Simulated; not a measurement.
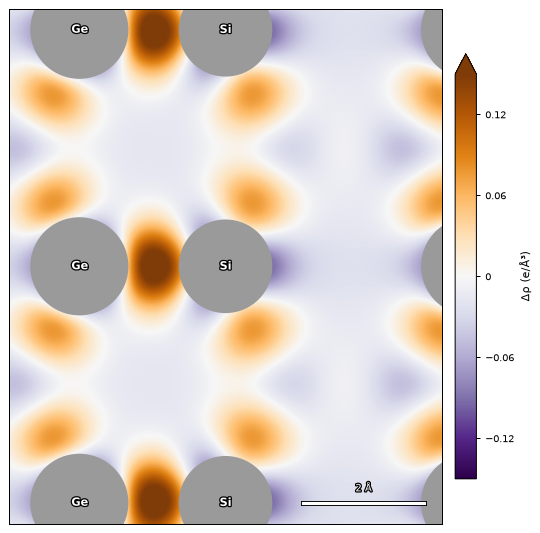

Figure. SiGe. Bonding charge density, ρ(crystal) − Σ ρ(neutral atoms): a map on the (11̄0) plane of the conventional cell, with grey discs over the atomic cores. Cores are masked to 0.8 Å (Si) and 0.8 Å (Ge).

Space group P6_3mc. The cell comes from a database of computed structures, not from a measurement.

Theory: DFT r2SCAN, scalar-relativistic, plane waves, PAW.

In a PAW calculation such maps are meaningful between the atoms, not at the nuclei.

**Read the map: where is density gained and where lost?**

Ge–Si (2.40 Å): Δρ is +0.18 e/Å³ at the midpoint, where it peaks: a build-up of bond charge. Over the whole cell, outside the masked cores, the largest gain, 0.18 e/Å³, lies 1.2 Å from a germanium nucleus and 1.2 Å from a silicon one, and the largest loss lies at the edge of the masked core of Si. The rearranged charge, half the integral of |Δρ|, is about 0.29 e an atom. Bader charges: Si +0.35 and Ge −0.35 e.

Timing: the run behind this (4 atoms in its input) needed 45 s of wall time on 2 threads of Intel Xeon Platinum 8259CL (Skylake/Cascade Lake), with a peak memory of 0.61 GiB. The host was shared, and the program was a development build.
